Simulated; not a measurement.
System: TiTeSe, space group P3m1, 3 atoms in the cell; a = 3.685 Å, c = 6.635 Å (hexagonal axes). A Hubbard U on Ti d is varied. PBEsol, built-in PAW, no spin polarisation, no spin-orbit coupling, 8×8×4 k mesh, 420 eV cutoff.

**How will the gap change from U = 0 to 6 eV?**

At U = 0 eV there is no gap on the mesh; one opens between U = 4 and 5 eV and reaches 0.40 eV at U = 6 eV.

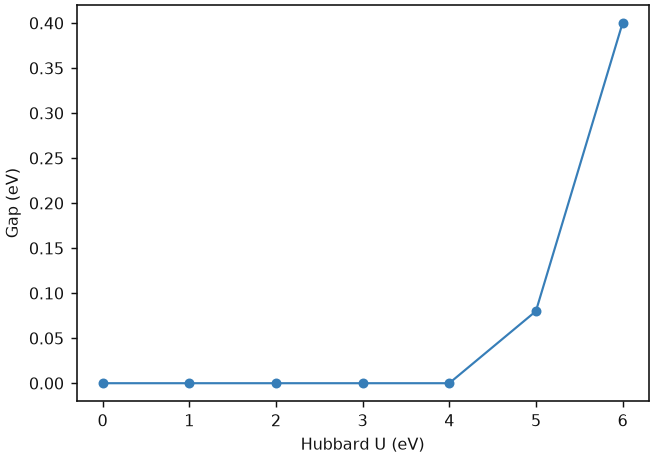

Band gap on the k mesh against U.

```
U (eV)  gap (eV)
     0      none
     1      none
     2      none
     3      none
     4      none
     5      0.08
     6      0.40
```

The PAW data sets were made with another functional. The cell comes from a database of computed structures, and whether it is the stable form of this composition wasn't checked. Spin-orbit coupling is left out, which matters for Te and Se. Gaps under 0.10 eV are within the smearing. The size of a U depends on the program's projectors, so values don't carry over to other programs.

Wall time of the runs with 3 atoms in the input: PBEsol+U band structure (6 runs), 15 to 20 s each; PBEsol band structure, 17 s. They ran on 2 threads of Arm Neoverse V1. Each time covers all that its run computed. The hosts were shared, and the program was a development build.
